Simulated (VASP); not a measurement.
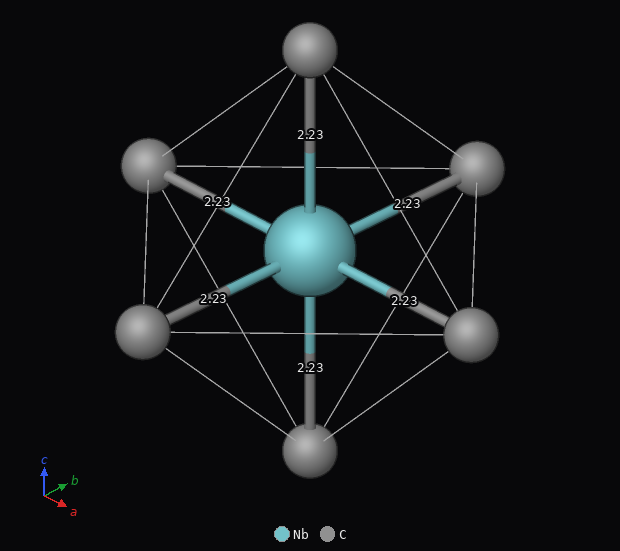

Coordination of Nb in NbC (Fm-3m); bond lengths in Å. Continuous shape measures are computed against ideal polyhedra (0 is ideal; above about 3 the distortion is strong). Source: an entry of the Crystallography Open Database, as set up for an electronic-structure calculation.

### What geometry does the central atom have?

NbC6: an essentially ideal octahedron (coordination number 6, S = 0.00; next best trigonal prism, S = 16.7).

### Does the central atom sit at the centroid of its ligands?

Yes, to within 0.01 Å; the site symmetry is m-3m.

Run time: the PBE single point behind this (2 atoms in its input) needed 10 s (wall time) on one MPI rank of Intel Xeon Platinum 8488C (Sapphire Rapids). The host was shared with other jobs, which can slow a run.
